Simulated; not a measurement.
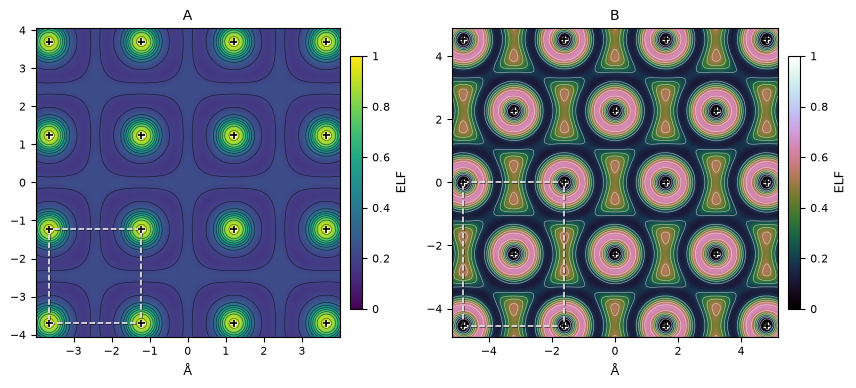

The electron localisation function of 2 systems, each on a plane through atoms (crosses mark nuclei in the plane).

Level of theory: DFT PBEsol, scalar-relativistic, plane waves, PAW.

System 1: Cu, the (001) plane of the calculation cell. Space group Cmcm; a cell that goes back to a database of computed crystals (as listed there, or changed since), not necessarily the ambient phase; computed without spin polarisation.

```
Cu
1.0
    -2.42960    0.00000    0.00000
     0.00000    0.00000   -2.46771
     0.00000  -15.83938    0.00000
Cu
8
Direct
  0.00000 0.75000 0.06693
  0.50000 0.75000 0.81693
  0.00000 0.75000 0.56693
  0.50000 0.75000 0.31693
  0.00000 0.25000 0.43307
  0.50000 0.25000 0.18307
  0.00000 0.25000 0.93307
  0.50000 0.25000 0.68307
```

System 2: Ti, the (11̄0) plane of the conventional cell. Space group Im-3m; computed without spin polarisation.

**Match each panel to its system.**

Panel A is system 1, Cu: the plane holds Cu. Cu–Cu (2.43 Å): the ELF is about 0.20 at the midpoint (no localised pair shows between them). Panel B is system 2, Ti: the plane holds Ti. Ti–Ti (2.78 Å): the ELF is about 0.20 at the midpoint (no shared electron pair shows on this line).

Wall time of the runs: PBEsol cell relaxation, 13 s on one thread of Arm Neoverse V1; PBEsol single point (8 atoms), 2.8 min on 2 threads of Intel Xeon Platinum 8259CL (Skylake/Cascade Lake). Each time covers all that its run computed. The hosts were shared, and the program was a development build.
